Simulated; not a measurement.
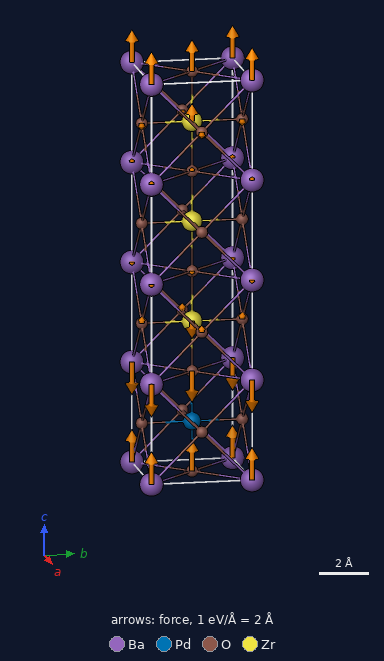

Starting geometry of crystalline Ba₄Zr₃PdO₁₂ (set up in P4/mmm) with the computed forces as orange arrows. The picture is a ball-and-stick view of the cell of the calculation, seen slightly off an axis.

Case: superlattice of 1 and 3 planes along [0 0 1].

These are results of DFT PBE, scalar-relativistic, plane waves, PAW, not measurements. Settings: plane-wave cutoff 420 eV; k-point mesh 8 × 8 × 2; occupations gaussian; smearing width 0.1 eV; collinear spin; cell and atoms relaxed; force threshold 0.01 eV/Å; at most 45 steps.

> What follows when this structure is relaxed?

It isn't relaxed: the largest force vector, on Ba atoms, is 0.70 eV/Å. The final displacements follow the starting forces only in part (cosine between the two patterns 0.83). The largest moves relative to the cell, 0.15 Å, are those of Ba atoms. By element the largest moves are Ba 0.15 Å, O 0.08 Å, Zr 0.06 Å. Pd stays in place. The drawn cell changes as follows: a = b 4.195 → 4.209 Å (+0.3 %), c 16.779 → 16.652 Å (−0.8 %); the volume changes by −0.1 %. Some distances before and after: Ba–O 2.966 → 2.858 Å, O–Pd 2.097 → 2.000 Å, Ba–O 2.966 → 3.036 Å, Ba–O 2.966 → 2.992 Å. Bond angles that change, for instance: Ba–O–Ba 90.0° → 85.2°, Ba–O–Ba 90.0° → 94.8°, Ba–O–Ba 180.0° → 177.5°. The space group stays P4/mmm (No. 123). After 5 accepted moves (7 points after the start) the energy has fallen by 10.1 meV per atom. Largest force component: 0.7 eV/Å at the start, 0.0032 eV/Å at the end. Pressure: 0.20 GPa at the start and 0.00 GPa at the end. The line search rejected the trial step at point 2 of the run, counted from 0. At 1 point the geometry stayed and the basis and grid were re-selected for the new cell (energy shift of less than 0.05 meV per atom at most each time). The program noted that the starting moments weren't kept.

The PBE cell relaxation behind this (20 atoms in its input) needed 17 min of wall time on 2 threads of Arm Neoverse V1, with a peak memory of 1.6 GiB. The command was `dft run input.yaml --threads 2 --pin off --max-ram 5120MiB --backend cpu --events-out ev --progress --plain --runs-dir out`. The host was shared, so the time is rough. The program was a development build.
